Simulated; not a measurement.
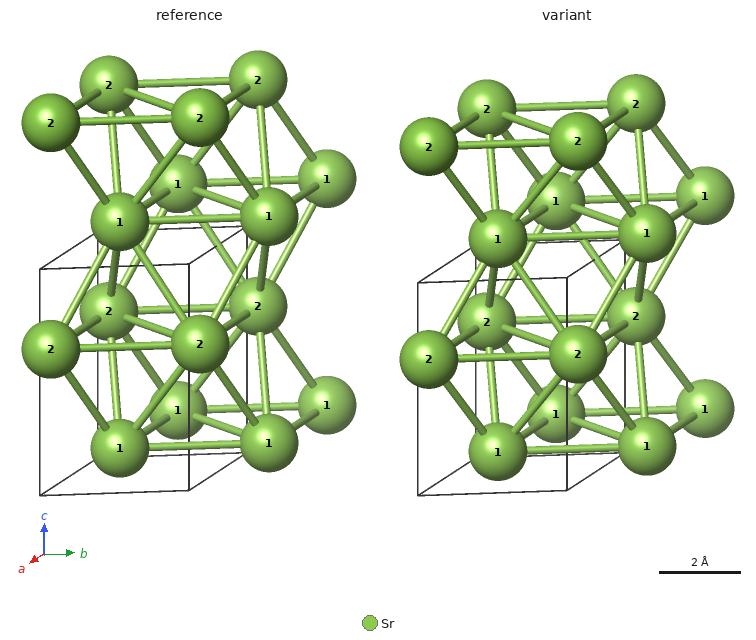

Left: a symmetric starting cell of Sr (made from another compound by putting Sr in place of Be). Right: the same structure after one change, at the same scale. A ball-and-stick model of the cell of the calculation, repeated 2 × 2 × 2 with one cell outlined, seen slightly off an axis.

These are results of DFT PBE, scalar-relativistic, plane waves, PAW, not measurements. Settings: plane-wave cutoff 420 eV; k-point mesh 15 × 15 × 8; occupations gaussian; smearing width 0.1 eV; no spin polarisation.

### Which change leads from the left to the right?

The cell is strained by −6.0 % along c and none across it (volume −6.0 %), the atoms keeping their fractional coordinates. No relaxation follows. The starting cell wasn't computed here and needn't be at equilibrium, so the pressure needn't be due to the change alone.

### What does the change do?

The pressure is 12.5 GPa (not all of it need come from the change, since the unchanged cell can be under pressure at this level too). The principal stresses (compression positive) are 15.4 GPa along c and 11.0 GPa across it. All forces vanish by symmetry. Some distances before and after: Sr–Sr 3.621 → 3.482 Å. The space group stays P6_3/mmc (No. 194).

The PBE single point behind this (2 atoms in its input) took 7.6 s of wall time on one thread (processor not recorded). The program was a development build.
